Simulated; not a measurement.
Consider HfCr2.

Space group Fd-3m; the calculation finds a residual pressure of about −4 GPa at this fixed cell; computed without spin polarisation. The cell comes from a database of computed structures, not from a measurement.

```
Hf Cr
1.0
     7.04916    0.00000    0.00000
     0.00000    7.04916    0.00000
     0.00000    0.00000    7.04916
Hf Cr
8 16
Direct
  0.00000 0.00000 0.00000
  0.50000 0.50000 0.00000
  0.50000 0.00000 0.50000
  0.00000 0.50000 0.50000
  0.25000 0.25000 0.25000
  0.75000 0.75000 0.25000
  0.75000 0.25000 0.75000
  0.25000 0.75000 0.75000
  0.62500 0.12500 0.12500
  0.12500 0.62500 0.12500
  0.12500 0.12500 0.62500
  0.62500 0.62500 0.62500
  0.62500 0.37500 0.37500
  0.12500 0.87500 0.37500
  0.12500 0.37500 0.87500
  0.62500 0.87500 0.87500
  0.87500 0.12500 0.37500
  0.37500 0.62500 0.37500
  0.37500 0.12500 0.87500
  0.87500 0.62500 0.87500
  0.87500 0.37500 0.12500
  0.37500 0.87500 0.12500
  0.37500 0.37500 0.62500
  0.87500 0.87500 0.62500
```

Method: DFT PBEsol, scalar-relativistic, plane waves, PAW.

> What makes up the frontier states of this crystal?

The calculation finds no gap at the Fermi level. The states at the Fermi level: Cr 3d (70 %) and Hf 5d (20 %) by Löwdin projection on a minimal orbital set; in space Cr about 80 % and Hf about 20 %.

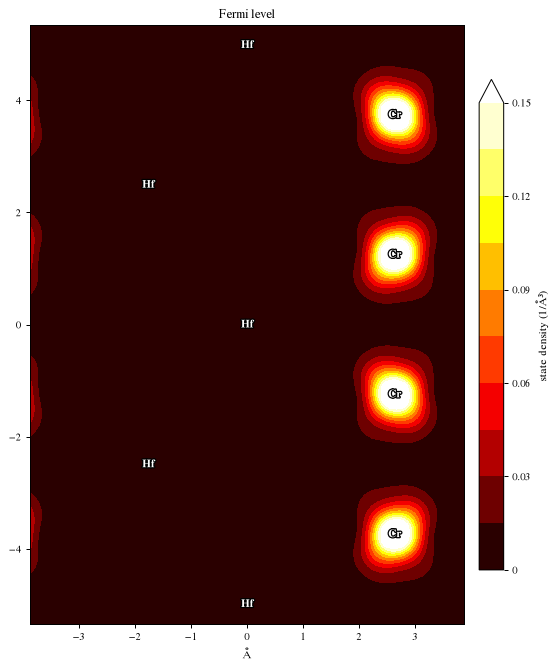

Computed densities of these states (window −0.25 to +0.25 eV about the Fermi level) on the (101) plane of the conventional cell.

In a PAW calculation such maps are meaningful between the atoms, not at the nuclei.

Run time: 15 s on 2 threads of Arm Neoverse N1, with other jobs on the host, peak memory 0.46 GiB.
